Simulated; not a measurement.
# AlAu (Pm-3m): reference runs

Aim: a first look at AlAu with PBEsol, on the cell as given and on a disturbed one.

Everything below comes from runs of the program. Logs are shortened: lines on timing, memory, paths and dates and some standing lists are left out, and cuts for length are marked.

### 1 The structure

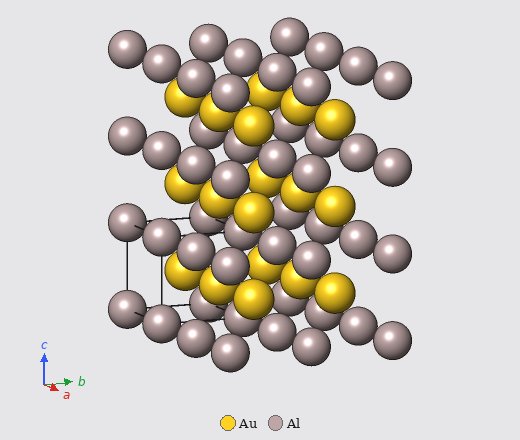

The structure, seen slightly off an axis (gold amber, aluminium light grey).

The cell comes from a database or a generator and needn't be the stable form of this composition.

### 2 Single point, PBEsol

Contents of input.yaml:

```yaml
crystal:
  lattice:
    - [3.223942, 0.0, 0.0]
    - [0.0, 3.223942, 0.0]
    - [0.0, 0.0, 3.223942]
  atoms:
    - { symbol: Au, position: [0.5, 0.5, 0.5] }
    - { symbol: Al, position: [0.0, 0.0, 0.0] }
hamiltonian:
  xc: pbesol
  pseudopotentials: { kind: paw }
kpoints:
  mp_grid: { grid: [8, 8, 8] }
scf:
  occupations: { method: fermi_dirac, width: 0.05 }
output:
  forces: true
  stress: true
  eigenvalues: true
```

Potentials or basis: built-in PAW.

On the command line:

```sh
> dft run input.yaml --threads 2 --pin off --max-ram 5632MiB --backend cpu --events-out ev --progress --plain --runs-dir out
```

Log:

```text
Warning: RAYON_NUM_THREADS=2 ignored (pool sized by the plan → 2); use --threads N
Engine: dft, aarch64-unknown-linux-gnu
Pseudopotentials: kind: paw
Pseudopotential: Au, paw, valence charge 19, recommended cutoff 420 eV (normal), Au.paw
Pseudopotential: Al, paw, valence charge 3, recommended cutoff 420 eV (normal), Al.paw
Functional definition: PBEsol
  exchange = pbesol_x
  correlation = pbesol_c
Crystal: 2 atoms, lattice volume = 33.509 Å³
Basis set: ecut = 420 eV, 691 PW (Γ), exchange–correlation on 48×48×48 points (8 copies of the dense FFT grid, shifted against one another)
Bands: 15, of which v1, the nominal top of the filled ones, is band 11 counted from 1 (10 counted from 0)
Symmetry: 48 space group operations
Space group: Pm-3m (ITA 221), of the structure as read, at distance tolerance 3.2e-5 Å
k-points: 35 of 512
Non-local potential: Au, projectors of the file, l = 0: 3, l = 1: 2, l = 2: 2, l = 3: 1
Non-local potential: Al, projectors of the file, l = 0: 2, l = 1: 2, l = 2: 1
PAW form: soft (Blöchl's): semilocal exchange-correlation on the pseudo side does not see the compensation charge
PAW frozen core: Au, regenerated for the run's functional, and the local potential with it (the file was generated under x = pbe(κ = 0.804, μ = 0.2195149727645171), c = pbe(β = 0.06672455060314922))
PAW frozen core: Al, regenerated for the run's functional, and the local potential with it (the file was generated under x = pbe(κ = 0.804, μ = 0.2195149727645171), c = pbe(β = 0.06672455060314922))
PAW one-centre angular grid: Au, 590 points (default); XC on 64 Gauss nodes
PAW one-centre angular grid: Al, 110 points (default); XC on 64 Gauss nodes
Initial density: superposition of atomic densities (neutral atoms: chi_scale 0, normalization atom), corrected by the library's trained network
Initial wavefunctions: pseudopotential atomic-orbital guess
Functional: x = pbesol(κ = 0.804, μ = 0.12345679012345678), c = pbesol(β = 0.046)
SCF iter   1: F=—  HF=-13532.180316 eV  |F-HF|=—  |Δ(HF+E_count)|=         —  Δρ=3.95e-3  dr2=4.94e-3  ethr=1.77e-3  ⟨swp⟩=4.9  Hψ=2504  notcnv=0
preconditioner: auto → none  [metal: Δε(μ)=0.058 eV  Ē_g=10.055 eV  σ=0.050 eV  W_gap=0.28  n_scr=6 (ndim 8)  ℏωp=24.0 eV  f_vac=0.000  D(μ)=0.80/eV (n_scr^D=6)  sad-step TF]
SCF iter   2: F=—  HF=-13532.179757 eV  |F-HF|=—  |Δ(HF+E_count)|=   5.59e-4  Δρ=2.40e-3  dr2=2.12e-3  ethr=2.25e-5  ⟨swp⟩=1.2  Hψ=814  notcnv=0
SCF iter   3: F=—  HF=-13532.179054 eV  |F-HF|=—  |Δ(HF+E_count)|=   7.04e-4  Δρ=1.80e-4  dr2=5.80e-6  ethr=9.64e-6  ⟨swp⟩=2.1  Hψ=712  notcnv=0
SCF iter   4: F=—  HF=-13532.179040 eV  |F-HF|=—  |Δ(HF+E_count)|=   1.39e-5  Δρ=1.15e-4  dr2=6.01e-6  ethr=2.64e-8  ⟨swp⟩=2.3  Hψ=846  notcnv=0
SCF iter   5: F=—  HF=-13532.179038 eV  |F-HF|=—  |Δ(HF+E_count)|=   1.59e-6  Δρ=2.42e-5  dr2=2.88e-7  ethr=2.64e-8  ⟨swp⟩=2.0  Hψ=739  notcnv=0
SCF iter   6: F=-13532.179038 eV  HF=-13532.179038 eV  |F-HF|=6.44e-9  |Δ(HF+E_count)|=   6.49e-8  Δρ=5.10e-6  dr2=1.02e-8  ethr=4.55e-10  ⟨swp⟩=5.0  Hψ=2090  notcnv=0
SCF 1 converged in 6 iterations: F = -13532.179038 eV  dr2 = 1.02e-8
SCF converged after 6 iterations
Free energy (F): -13532.179038 eV
Harris-Foulkes:  -13532.179038 eV  (|F-HF|=6.44e-9)
Internal energy: -13532.171993 eV  (E = F + TS)
E sigma→0 (E₀):  -13532.175516 eV
Entropy (-TS):   -0.007045 eV (-3.523 meV/atom)
Fermi energy:    15.092613 eV
--- Per-component energies (eV) ---
  E_band       = -305.982582
  E_kinetic    = 627.287057
  E_local      = -2472.508524  (includes V_loc(G=0)·N_el)
  E_nonlocal   = 84.444445
  E_hartree    = 1062.702789
  E_xc         = -266.831966
  E_vxc        = -304.971210  (∫ρ·V_xc dr)
  E_paw        = -10018.980692  (= ΣΔE_a)
  E_vpaw       = -365.647404  (= ΣTr[D̂ρ^β])
  E_aug_tail   = 0.001371  (compensation charges beyond the density's cutoff)
  E_ewald      = -2548.615092
  E_core_change = 0.328618  (= ΣΔE_core)
  E_smearing   = -0.007045  (= −TS)
  E_closure    = -0.000000  (closes the sum)
  Σ components = -13532.179038   (vs F -13532.179038, Δ=0.00e0)
--- Forces (eV/Å), atoms counted from 1 ---
  atom   1  Au    -0.00000000    -0.00000000    -0.00000000
  atom   2  Al    -0.00000000     0.00000000    -0.00000000
  max |Σ_I F_I| component: 8.91e-30 eV/Å
--- Stress (GPa, compression-positive) ---
       -5.166928       0.000000       0.000000
        0.000000      -5.166928       0.000000
        0.000000       0.000000      -5.166928
  P = ⅓ Tr σ = -5.1669 GPa (-51.669 kbar)
--- Band table (eV; the first three rows and the last of 35) ---
  k-point 0: bands = ["-91.7270", "-43.0873", "-43.0873", "-43.0873", "3.7556", "8.5040", "8.5040", "10.3977", "10.3977", "10.3977", "17.9050", "17.9050", "17.9050", "21.7246", "22.4504"]
  k-point 1: bands = ["-91.7269", "-43.0916", "-43.0869", "-43.0869", "4.0097", "8.5526", "8.5969", "10.2465", "10.2465", "10.4141", "16.2613", "18.2946", "18.2946", "22.1355", "22.1964"]
  k-point 2: bands = ["-91.7267", "-43.1021", "-43.0861", "-43.0861", "4.7442", "8.6737", "8.7523", "9.9163", "9.9163", "10.4540", "13.9322", "19.3400", "19.3400", "21.6064", "22.5333"]
  k-point 34: bands = ["-91.7251", "-43.1119", "-43.1119", "-43.1119", "7.9811", "7.9811", "7.9811", "11.2801", "11.2801", "14.6533", "15.9871", "15.9871", "15.9871", "17.1985", "18.6758"]
```

It took 0.61 s on 2 threads of Arm Neoverse V2, shared host; peak memory 0.28 GiB.

What came out:

| Quantity | Value |
| --- | --- |
| Free energy | -13532.1790 eV |
| Pressure | -5.2 GPa |
| Band gap on the k mesh | none (metal or under the smearing width) |

The run has no spin-orbit coupling, so splittings on Au are missing.

### 3 Single point, PBEsol (atoms moved at random, drawn with an rms of 0.05 Å)

input.yaml, as its differences from that of step 2:

```diff
@@ -6,4 +6,4 @@
   atoms:
-    - { symbol: Au, position: [0.5, 0.5, 0.5] }
-    - { symbol: Al, position: [0.0, 0.0, 0.0] }
+    - { symbol: Au, position: [0.492207, 0.497015, 0.494156] }
+    - { symbol: Al, position: [-0.005738, 0.008779, 0.009828] }
 hamiltonian:
@@ -19 +19,5 @@
   eigenvalues: true
+  write_density: true
+  write_potential: true
+  elf: true
+  volumetric_format: npy
```

Potentials or basis: built-in PAW.

On the command line:

```sh
> dft run input.yaml --threads 2 --pin off --max-ram 5632MiB --backend cpu --events-out ev --progress --plain --runs-dir out
```

Log:

```text
Warning: RAYON_NUM_THREADS=2 ignored (pool sized by the plan → 2); use --threads N
[... 7 set-up lines as earlier in the session ...]
Crystal: 2 atoms, lattice volume = 33.509 Å³
Basis set: ecut = 420 eV, 691 PW (Γ), exchange–correlation on 48×48×48 points (8 copies of the dense FFT grid, shifted against one another)
Bands: 15, of which v1, the nominal top of the filled ones, is band 11 counted from 1 (10 counted from 0)
Symmetry: 1 space group operations
Space group: P1 (ITA 1), of the structure as read, at distance tolerance 3.2e-5 Å
k-points: 260 of 512 (time reversal used)
[... 10 set-up lines as earlier in the session ...]
SCF iter   1: F=—  HF=-13532.177441 eV  |F-HF|=—  |Δ(HF+E_count)|=         —  Δρ=3.92e-3  dr2=4.85e-3  ethr=1.77e-3  ⟨swp⟩=4.6  Hψ=18258  notcnv=0
preconditioner: auto → none  [metal: Δε(μ)=0.017 eV  Ē_g=10.058 eV  σ=0.050 eV  W_gap=0.08  n_scr=6 (ndim 8)  ℏωp=24.0 eV  f_vac=0.000  D(μ)=0.83/eV (n_scr^D=6)  sad-step TF]
SCF iter   2: F=—  HF=-13532.176909 eV  |F-HF|=—  |Δ(HF+E_count)|=   5.32e-4  Δρ=2.38e-3  dr2=2.07e-3  ethr=2.20e-5  ⟨swp⟩=1.3  Hψ=6054  notcnv=0
SCF iter   3: F=—  HF=-13532.176226 eV  |F-HF|=—  |Δ(HF+E_count)|=   6.83e-4  Δρ=1.69e-4  dr2=4.36e-6  ethr=9.41e-6  ⟨swp⟩=2.2  Hψ=5497  notcnv=0
SCF iter   4: F=—  HF=-13532.176216 eV  |F-HF|=—  |Δ(HF+E_count)|=   9.24e-6  Δρ=4.80e-5  dr2=1.17e-6  ethr=1.98e-8  ⟨swp⟩=2.0  Hψ=5751  notcnv=0
SCF iter   5: F=—  HF=-13532.176216 eV  |F-HF|=—  |Δ(HF+E_count)|=   3.22e-7  Δρ=2.29e-5  dr2=2.42e-7  ethr=5.30e-9  ⟨swp⟩=2.0  Hψ=5713  notcnv=0
SCF iter   6: F=-13532.176216 eV  HF=-13532.176216 eV  |F-HF|=8.39e-9  |Δ(HF+E_count)|=   6.13e-8  Δρ=5.12e-6  dr2=1.12e-8  ethr=4.55e-10  ⟨swp⟩=7.7  Hψ=22685  notcnv=0
SCF 1 converged in 6 iterations: F = -13532.176216 eV  dr2 = 1.12e-8
SCF converged after 6 iterations
Free energy (F): -13532.176216 eV
Harris-Foulkes:  -13532.176216 eV  (|F-HF|=8.39e-9)
Internal energy: -13532.169027 eV  (E = F + TS)
E sigma→0 (E₀):  -13532.172622 eV
Entropy (-TS):   -0.007189 eV (-3.594 meV/atom)
Fermi energy:    15.094353 eV
--- Per-component energies (eV) ---
  E_band       = -306.062405
  E_kinetic    = 627.330041
  E_local      = -2472.880506  (includes V_loc(G=0)·N_el)
  E_nonlocal   = 84.452189
  E_hartree    = 1062.841959
  E_xc         = -266.845567
  E_vxc        = -304.988358  (∫ρ·V_xc dr)
  E_paw        = -10018.989092  (= ΣΔE_a)
  E_vpaw       = -365.658442  (= ΣTr[D̂ρ^β])
  E_aug_tail   = 0.001372  (compensation charges beyond the density's cutoff)
  E_ewald      = -2548.408042
  E_core_change = 0.328618  (= ΣΔE_core)
  E_smearing   = -0.007189  (= −TS)
  E_closure    = -0.000000  (closes the sum)
  Σ components = -13532.176216   (vs F -13532.176216, Δ=0.00e0)
--- Forces (eV/Å), atoms counted from 1 ---
  atom   1  Au     0.00960297     0.05392910     0.07071027
  atom   2  Al    -0.00962370    -0.05405884    -0.07088310
  max |Σ_I F_I| component: 1.73e-4 eV/Å
--- Stress (GPa, compression-positive) ---
       -4.971470       0.016232       0.021558
        0.016232      -5.010553       0.122823
        0.021558       0.122823      -5.041803
  P = ⅓ Tr σ = -5.0079 GPa (-50.079 kbar)
--- Band table (eV; the first three rows and the last of 260) ---
  k-point 0: bands = ["-91.7305", "-43.0917", "-43.0911", "-43.0901", "3.7546", "8.4983", "8.4987", "10.3886", "10.3934", "10.3954", "17.9067", "17.9098", "17.9126", "21.7182", "22.4475"]
  k-point 1: bands = ["-91.7304", "-43.0953", "-43.0908", "-43.0905", "4.0086", "8.5468", "8.5917", "10.2410", "10.2426", "10.4082", "16.2648", "18.2960", "18.3004", "22.1335", "22.1991"]
  k-point 2: bands = ["-91.7302", "-43.1057", "-43.0901", "-43.0897", "4.7424", "8.6678", "8.7479", "9.9112", "9.9132", "10.4480", "13.9343", "19.3403", "19.3437", "21.6093", "22.5311"]
  k-point 259: bands = ["-91.7287", "-43.1163", "-43.1157", "-43.1147", "7.9728", "7.9791", "7.9792", "11.2755", "11.2757", "14.6573", "15.9699", "15.9754", "15.9858", "17.2009", "18.6769"]
```

v_z.tsv:

```text
# z_ang	v_es[eV]	v_tot[eV]
# format = dft-planar-average/11
# xc	pbesol
# density_cutoff_ev	1680
# datasets	Au=:simpson_from_first_knot:soft:shift=-1073664	Al=:simpson_from_first_knot:soft:shift=-732380
# lattice	3.223942000	0.000000000	0.000000000
# lattice	0.000000000	3.223942000	0.000000000
# lattice	0.000000000	0.000000000	3.223942000
# sites	2
# site	79	1.586846820	1.602347533	1.593130283
# site	13	-0.018498979	0.028302987	0.031684902
0.000000	1.008597e1	-2.625381e-1
0.134331	1.003305e1	-3.379488e-1
0.268662	9.930506e0	-4.437172e-1
0.402993	9.794711e0	-5.969261e-1
0.537324	9.664730e0	-8.093425e-1
0.671655	9.374991e0	-1.379501e0
[... 16 lines left out ...]
2.955280	1.008548e1	-8.478623e-2
3.089611	1.009482e1	-1.796925e-1
```

Wall time 6.1 s (2 threads of Arm Neoverse V2, shared host); peak memory 0.42 GiB.

Results:

* Free energy: -13532.1762 eV
* Pressure: -5.0 GPa
* Largest force: 0.090 eV/Å
* Band gap on the k mesh: none (metal or under the smearing width)

Forces in eV/Å, atoms in the order of the input:
```
Au   0.010  0.054  0.071
Al  -0.010 -0.054 -0.071
```

Stress tensor (GPa, compression positive):
```
-4.97  0.02  0.02
 0.02 -5.01  0.12
 0.02  0.12 -5.04
```

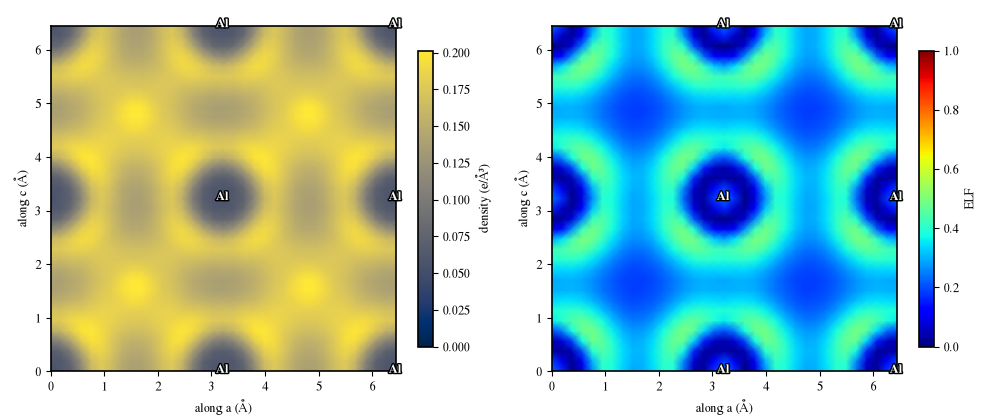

Density (left) and ELF (right) in the ac plane at y = 0.009 (fractional), which holds Al. Only atoms in the plane are labelled. Both are smooth PAW fields of the valence electrons: close to the nuclei they are not physical.

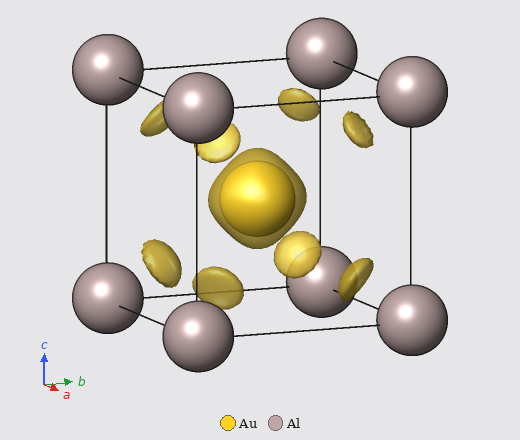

Surface of ELF = 0.53, just under the lower of the main maxima, in one cell; it is cut at the cell's faces.

Maxima of ELF: 0.59 on the Al–Au line, 1.0 Å from Al.

Spin-orbit coupling is left out, which matters for the levels of Au.
